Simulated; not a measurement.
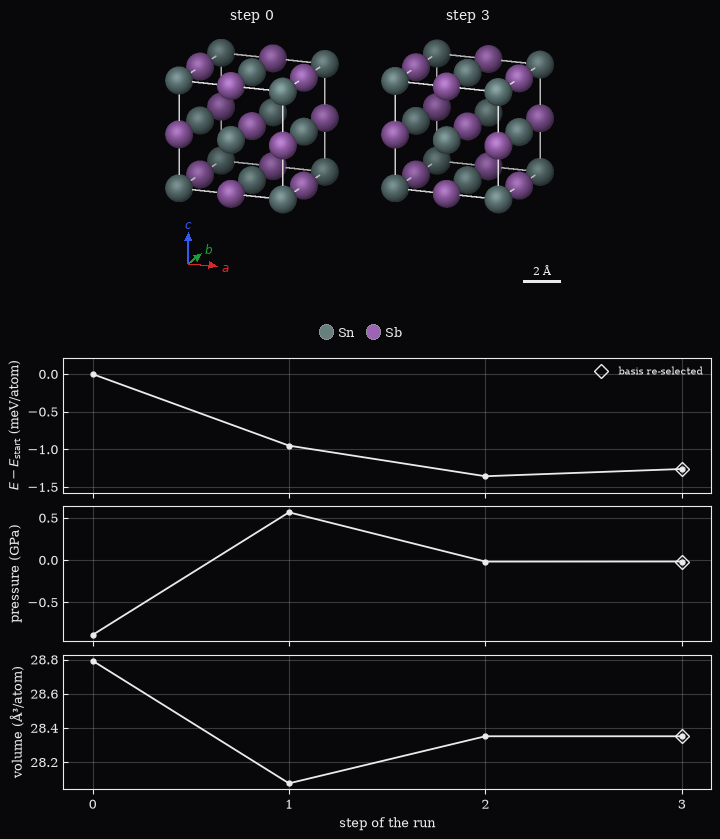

First and last geometry of a relaxation of solid SnSb (set up in Fm-3m), with the history of the run. Style: spheres-only. Shown: the conventional cell (4 times the calculation's cell), slightly off an axis. Lengths and directions refer to the drawn axes.

Computed with DFT PBE+D3(BJ), scalar-relativistic, plane waves, PAW. (plane-wave cutoff 420 eV; k-point mesh 12 × 12 × 12; occupations gaussian; smearing width 0.1 eV; no spin polarisation; cell and atoms relaxed; force threshold 0.005 eV/Å; at most 80 steps)

What do the curves and the structures tell?

It converged. The atoms keep their places relative to the cell (all moves are under 0.005 Å). The drawn cell changes as follows: a = b = c 6.130 → 6.099 Å (−0.5 %); the volume changes by −1.5 %. Among the contacts that change: Sb–Sn 3.065 → 3.049 Å. The space group stays Fm-3m (No. 225). The energy falls by 1.3 meV per atom in 2 accepted moves (3 points after the start). All forces vanish by symmetry, so only the cell relaxes. Pressure: −0.88 GPa at the start and −0.02 GPa at the end. The SCF was repeated once at an unchanged geometry on a basis and grid sized afresh for the cell, which shifted the energy by 0.1 meV per atom at most. The run took about 18 core-seconds on a shared host.

```tsv
step	E − E(0), meV/atom	pressure, GPa	volume, Å³/atom	note
0	0.00	-0.88	28.793	
1	-0.95	0.57	28.077	
2	-1.36	-0.02	28.352	
3	-1.26	-0.02	28.352	same geometry, new basis
```
